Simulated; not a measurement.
Read the following structure.

```
Ti Rh
1.0
     3.77289    0.00000    0.00000
     0.00000    3.77289    0.00000
     0.00000    0.00000    3.77289
Ti Rh
1 3
Direct
  0.00000 0.00000 0.00000
  0.00000 0.50000 0.50000
  0.50000 0.00000 0.50000
  0.50000 0.50000 0.00000
```

Q: Say what kind of structure these coordinates give.

A: The stoichiometry is TiRh3. It is primitive cubic, space group Pm-3m (No. 221). Type of structure: Cu₃Au (L1₂) type. It has 4 atoms to the cell (1 Ti, 3 Rh). Each Ti is bonded to twelve Rh in a cuboctahedral arrangement at 2.67 Å. Rh is linked to eight Rh and four Ti in a cuboctahedral arrangement (2.67 Å to Rh, 2.67 Å to Ti). The bonds build a three-dimensional framework.

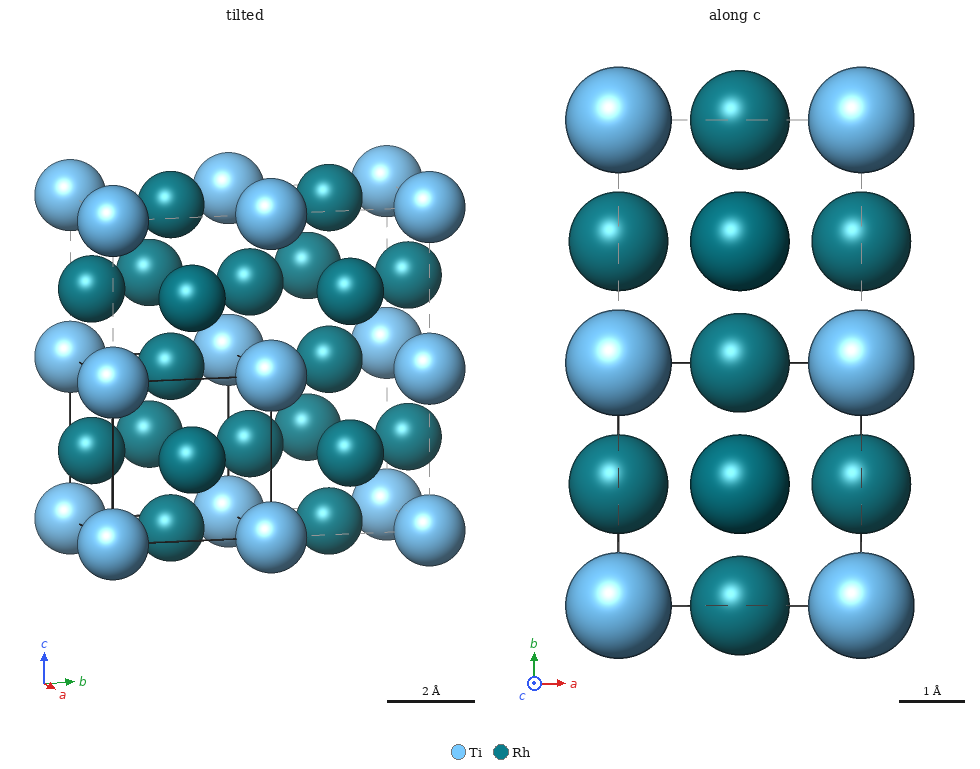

The image is a spheres-only drawing of a crystal, viewed slightly off an axis and along the c axis. Solid lines give the conventional unit cell, repeated here 1×2×2 times.

The cell started as a structure as deposited in the Crystallography Open Database. Earlier steps of the study, as a rule a relaxation of our own, may have changed the cell and positions, so they can lie some per cent off the listed ones. The program was used for an electronic-structure calculation on it.

The LDA elastic-constant run behind this (4 atoms in its input) needed 2.2 min of wall time on one thread of Arm Neoverse V1, with a peak memory of 0.75 GiB. Command: `dft run input.yaml --threads 1 --pin off --max-ram 3072MiB --backend cpu --events-out ev --progress --plain --runs-dir out`. The host was shared, so the time is rough. The program was a development build.
